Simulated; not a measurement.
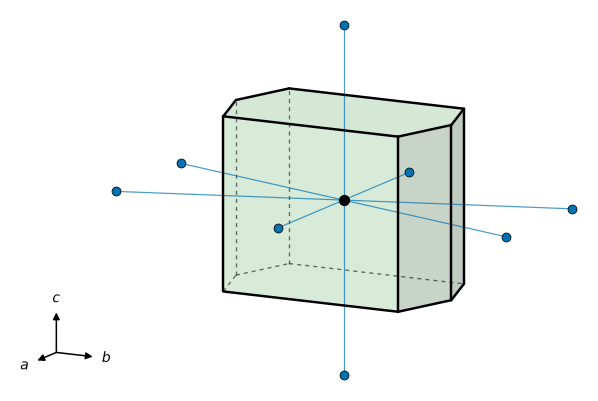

Crystal: P, the geometry relaxed with DFT PBEsol, scalar-relativistic, plane waves, PAW. The Wigner–Seitz cell of the crystal's lattice, with lines to the lattice points that define its faces. Geometry calculated from the standardised cell; symmetry tolerance 0.002 Å.

a = 3.317 Å, b = 10.291 Å, c = 4.197 Å, α = 90.00°, β = 90.00°, γ = 90.00°; space group Cmce, No. 64.

Question: What is the cell's combinatorial type?

Answer: A hexagonal prism: 8 faces (6 with 4 edges, 2 with 6 edges), 18 edges, 12 vertices. Its volume is that of the primitive cell, 71.6 Å³.

Question: Which lattice vectors do the faces bisect?

Answer:
| example | length (Å) | faces | edges of each | area (Å²) |
| --- | --- | --- | --- | --- |
| a | 3.32 | 2 | 4 | 19.4 |
| c | 4.20 | 2 | 6 | 17.1 |
| 1/2 a + 1/2 b | 5.41 | 4 | 4 | 7.3 |

The PBEsol cell relaxation behind this (8 atoms in its input) took 46 s on one thread of Arm Neoverse V2, with a peak memory of 0.56 GiB. The host was shared, and the program was a development build.
